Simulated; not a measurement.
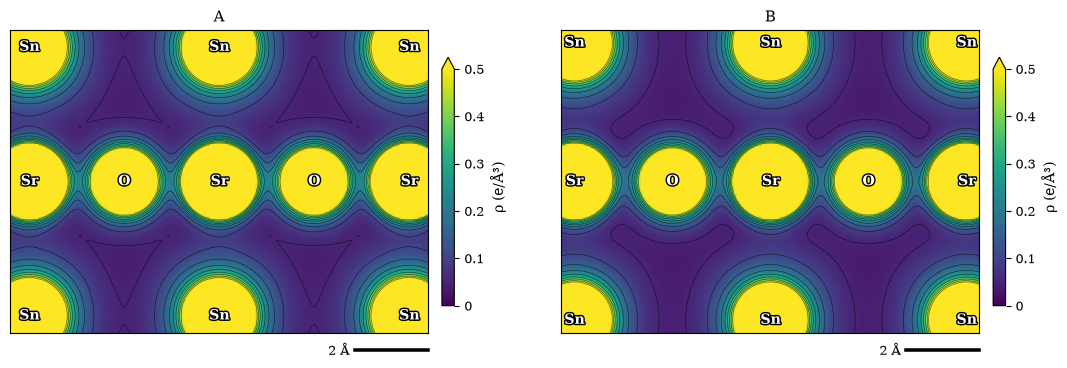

Sr3SnO. The valence electron density of two cells that differ in size, on the (110) plane of each (indices in the axes of the calculation cell), at one length scale and on one colour scale: B has 30.5 Å³ an atom and A 27.7.

Computed with an electronic-structure code, DFT PBE, scalar-relativistic, plane waves, PAW.

The density is the valence pseudo-density of a PAW calculation; it isn't the true density close to the nuclei.

The larger cell:

```yaml
crystal:
  lattice:
    - [5.34071, 0.00000, 0.00000]
    - [0.00000, 5.34071, 0.00000]
    - [0.00000, 0.00000, 5.34071]
  atoms:
    - { symbol: Sr, position: [0.00000, 0.50000, 0.50000] }
    - { symbol: Sr, position: [0.50000, 0.00000, 0.50000] }
    - { symbol: Sr, position: [0.50000, 0.50000, 0.00000] }
    - { symbol: Sn, position: [0.00000, 0.00000, 0.00000] }
    - { symbol: O, position: [0.50000, 0.50000, 0.50000] }
```

The smaller cell: a = 5.174 Å, b = 5.174 Å, c = 5.174 Å, α = 90.00°, β = 90.00°, γ = 90.00°.

Question: What does the compression do to the bonding and the properties?

Answer: From the larger cell to the smaller, Sr–Sn goes from 3.78 to 3.66 Å, and the density at its midpoint from 0.09 to 0.1 e/Å³; Sr–O goes from 2.67 to 2.59 Å, and the density at its midpoint from 0.19 to 0.22 e/Å³; the pressure goes from −3.4 to 0.0 GPa.

Time and hardware: of two timed runs behind this (PBE single point; inputs of 5 atoms), the shorter took 6.2 s of wall time and the longer 31 s, on 2 threads of Arm Neoverse V1. Launch command: `dft run input.yaml --threads 2 --pin off --max-ram 5120MiB --backend cpu --events-out ev --progress --plain --runs-dir out`. The hosts were shared, and the program was a development build.
